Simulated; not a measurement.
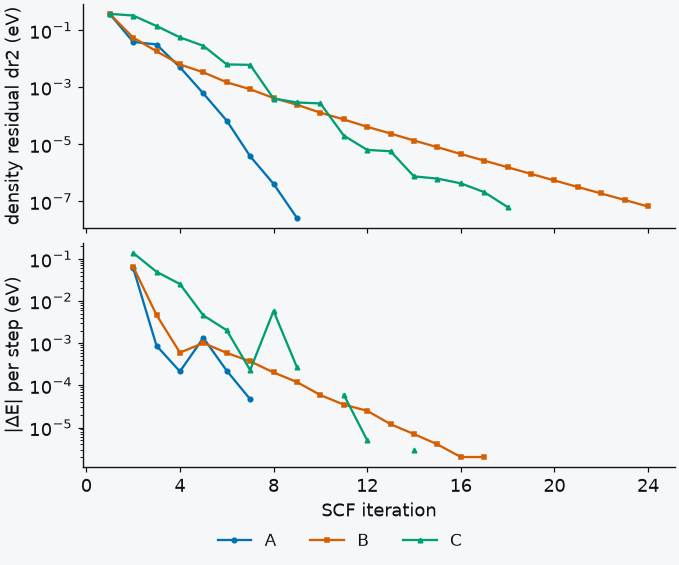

Convergence of one system under several settings.
The run: Ti$_{2}$Ga (P6_3/mmc, 6 atoms in the cell), by DFT, r2SCAN, PAW, plane waves, scalar-relativistic; cutoff 500 eV, 6×6×5 k-mesh, Fermi–Dirac smearing of 0.1 eV.
All start from atomic densities corrected by a trained network.

Which curve belongs to which setting?
1. linear mixing, beta 0.4, Kerker
2. Anderson, beta 0.02, history 8, no preconditioner
3. default SCF settings

A is 3 (default SCF settings): it converged in 9 iterations.
B is 1 (linear mixing, beta 0.4, Kerker): it converged in 24 iterations.
C is 2 (Anderson, beta 0.02, history 8, no preconditioner): it converged in 18 iterations.

Run times: 3 timed runs behind this (inputs of 6 atoms) took 3.7 to 5.8 s of wall time each, on 2 threads of AMD EPYC 9R45 (Zen 5). The hosts were shared, and the program was a development build.
